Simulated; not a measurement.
```yaml
crystal:
  lattice:
    - [2.90839, 0.00000, 0.00000]
    - [0.00000, 2.90839, 0.00000]
    - [0.00000, 0.00000, 4.10343]
  atoms:
    - { symbol: Si, position: [0.50000, 0.50000, 0.50000] }
    - { symbol: Mg, position: [0.00000, 0.00000, 0.00000] }
```

Space group P4/mmm; a cell that goes back to a database of computed crystals (as listed there, or changed since), not necessarily the ambient phase.

All numbers below come from an electronic-structure code, Kohn-Sham DFT of a periodic cell, HSE06, built-in PAW.

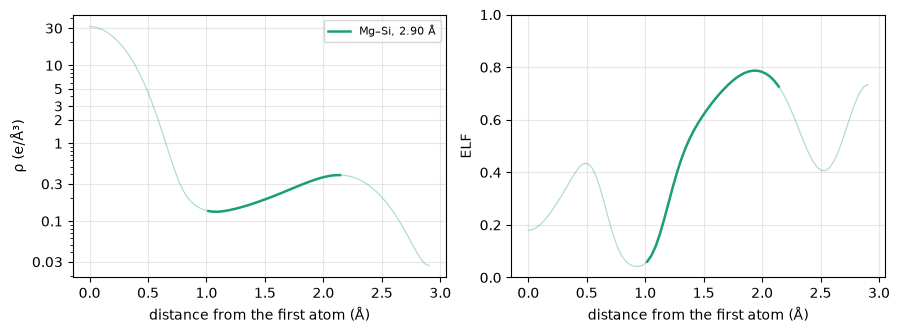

MgSi. Valence electron density and ELF along straight lines between neighbouring atoms. Thin, pale parts lie inside the atomic spheres.

Core electrons are frozen (PAW), and the valence fields are smoothed inside the atomic spheres.

### What can be read from the curves?

Mg–Si (2.90 Å): ρ is about 0.18 e/Å³ halfway, with its minimum of 0.13 e/Å³ about 1.1 Å from Mg; the ELF peaks at about 0.80 in the valence shell of Si, 1.0 Å from its nucleus, and is about 0.60 at the midpoint.

Timing: a run of the HSE06 single point behind this (2 atoms in its input) needed 6.3 s of wall time on one NVIDIA H100 GPU, with 2 threads of AMD EPYC 7R13 (Zen 3). The host was shared, so the time is rough. The program was a development build.
